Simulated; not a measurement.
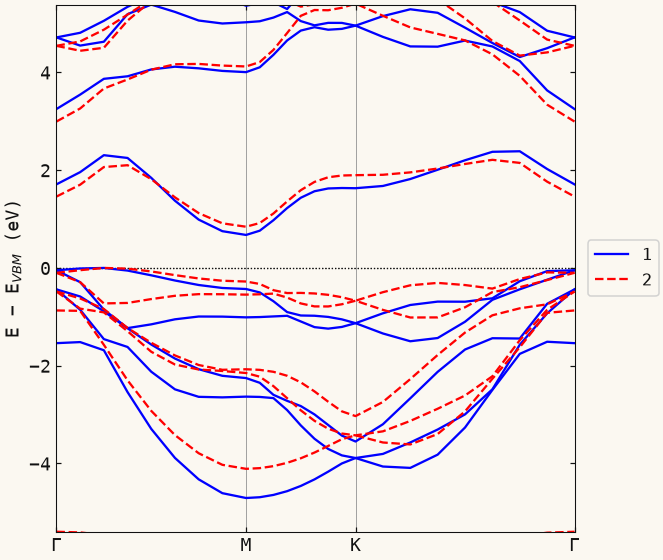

Band structures of SnSe₂ (slab), 3 atoms in the cell, in two conditions, on a common k axis. Each is counted from its own valence-band top. Level of theory: DFT PBE+D3(BJ), scalar-relativistic, plane waves, PAW, no spin polarisation.

> Which set of bands belongs to which condition: −2 % biaxial strain or +2 % biaxial strain?

1: −2 % biaxial strain; 2: +2 % biaxial strain. With −2 % biaxial strain the gap along the path is 0.68 eV, indirect; with +2 % biaxial strain the gap along the path is 0.84 eV, indirect.

The top valence band spans 1.1 eV in the first set and 0.7 eV in the second.

Cost: of two timed runs behind this (PBE+D3(BJ) relaxation; inputs of 3 atoms), the shorter took 30 s of wall time and the longer 36 s, on 2 threads of Arm Neoverse V1. The hosts were shared, and the program was a development build.
